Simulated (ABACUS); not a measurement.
# Nb: 7 runs along one coordinate

System: Nb (Im-3m, 1 atom in the cell).
Method: Kohn-Sham DFT of a periodic cell, PBE, PseudoDojo NC SR 0.4.1 PBE standard, no spin polarisation (ABACUS 3.10.1).

The 7 runs differ only in the geometry, by an even scaling of the cell at fixed fractional positions. The structure derives from an entry of the Crystallography Open Database.

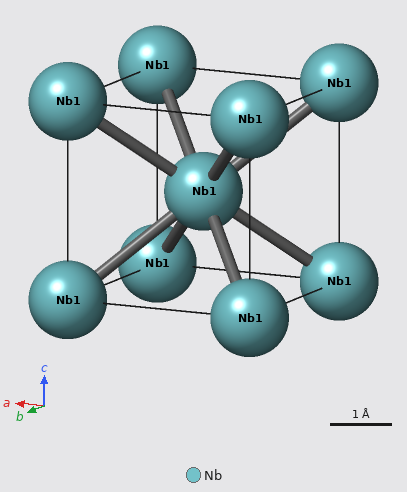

Figure 1. The structure of run 4 (ball-and-stick view of the cell 2 times as large as that of the calculation, set on its symmetry axes, seen at an oblique angle; atoms are numbered from 1 in the order of the input).

**Input file of run 4**
```
INPUT_PARAMETERS
suffix              Nb
calculation         scf
basis_type          lcao
pseudo_dir          ./
orbital_dir         ./
symmetry            1
dft_functional      pbe
ecutwfc             100
pseudo_rcut         10
nspin               1
nbands              11
ks_solver           genelpa
smearing_method     fd
smearing_sigma      0.00367493
scf_thr             1e-07
scf_nmax            100
mixing_type         broyden
mixing_beta         0.7
cal_force           1
cal_stress          1
out_mul             1
out_chg             1
out_pot             2
out_elf             1
```

**File STRU of run 4**
```
ATOMIC_SPECIES
Nb 92.9064 Nb.upf

NUMERICAL_ORBITAL
Nb_confined-atom_7au_3s2p2d1f.orb

LATTICE_CONSTANT
1.8897261246

LATTICE_VECTORS
-1.6639500000 1.6639500000 1.6639500000
1.6639500000 -1.6639500000 1.6639500000
1.6639500000 1.6639500000 -1.6639500000

ATOMIC_POSITIONS
Direct

Nb
0.0
1
0.0000000000 0.0000000000 0.0000000000 1 1 1
```

**File KPT of run 4**
```
K_POINTS
0
Gamma
11 11 11 0 0 0
```

Command:
```bash
OMP_NUM_THREADS=1 mpirun -np 4 abacus > log
```

Lattice vectors (Å) and fractional positions of run 4:
```
  -1.663950    1.663950    1.663950
   1.663950   -1.663950    1.663950
   1.663950    1.663950   -1.663950
Nb  0.000000  0.000000  0.000000
```

Run 5 differs from it as follows:
```diff
-out_chg             1
-out_pot             2
-out_elf             1
--1.6639500000 1.6639500000 1.6639500000
-1.6639500000 -1.6639500000 1.6639500000
-1.6639500000 1.6639500000 -1.6639500000
+-1.6749698576 1.6749698576 1.6749698576
+1.6749698576 -1.6749698576 1.6749698576
+1.6749698576 1.6749698576 -1.6749698576
```

**Results, with one run withheld**

| run | volume per atom (Å³) | free energy per atom, from the lowest run given (meV) | pressure (GPa) |
| --- | --- | --- | --- |
| 1 | 17.322 | 26.90 | 9.81 |
| 2 | 17.691 | 9.08 | 5.71 |
| 3 | 18.060 | 0.32 | 1.93 |
| 4 | 18.428 | 0.00 | −1.55 |
| 5 | 18.797 | ? | ? |
| 6 | 19.165 | 21.45 | −7.62 |
| 7 | 19.534 | 42.09 | −10.24 |

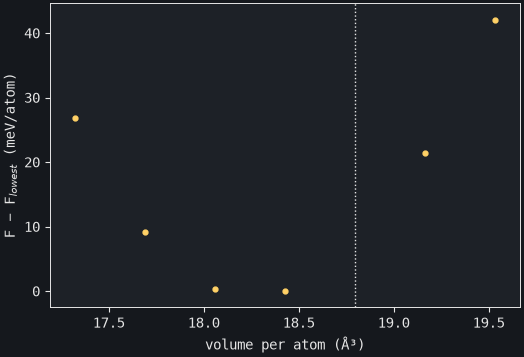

Figure 2. Free energy per atom of the runs given; the dotted line marks run 5.

Fit the runs given and predict run 5.

A cubic polynomial in V^(−2/3) (the Birch–Murnaghan form), fitted to the 6 runs given, misses them by at most 0.03 meV per atom. With x = V^(−2/3) − 0.14380 Å⁻², it reads F = −0.65356 − 871.48 x + 1.0561e+06 x² − 2.1474e+06 x³ (meV per atom). At run 5 it gives 7.25 meV per atom, and the run itself gives 7.23. The slope of the fit gives a pressure −dF/dV of −4.72 GPa there, and the run prints −4.72 GPa. The fit has its minimum at 18.260 Å³ per atom, where V d²F/dV² gives 171 GPa: the bulk modulus at this level, since symmetry fixes the shape and the positions.

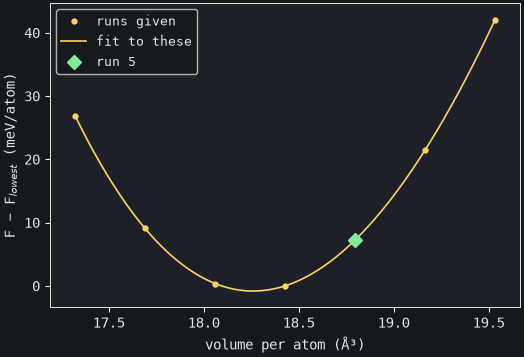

Figure 3. The fit and the withheld run.

**Some lines of the output (run 5)**
```
[...]
                          Volume (Bohr^3) = 126.846
                             Volume (A^3) = 18.7967
 E_Fermi        1.3072268077         17.7857331630
 E_Fermi        1.2541897252         17.0641266355
 E_Fermi        1.2566459091         17.0975447315
 E_Fermi        1.2556430846         17.0839006053
 E_Fermi        1.2557414500         17.0852389346
 E_Fermi        1.2557108707         17.0848228822
 E_KS(sigma->0) -124.5656833952      -1694.8030694394
 E_Fermi        1.2557091678         17.0847997133
 final etot is -1694.8103141 eV
 EFERMI = 17.084799713 eV
 TOTAL-PRESSURE: -47.193089 KBAR
 !FINAL_ETOT_IS -1694.8103140508135311 eV
```

Notes: Points of doubt noted for this run: home made orbitals.

Wall-clock times: PBE equation of state (6 runs), 2.3 to 2.7 s each; PBE single point, 2.9 s. They ran on 4 MPI ranks of Intel Xeon Platinum 8581C (Emerald Rapids). The times give a sense of scale, and aren't a controlled comparison. The hosts were shared with other jobs.
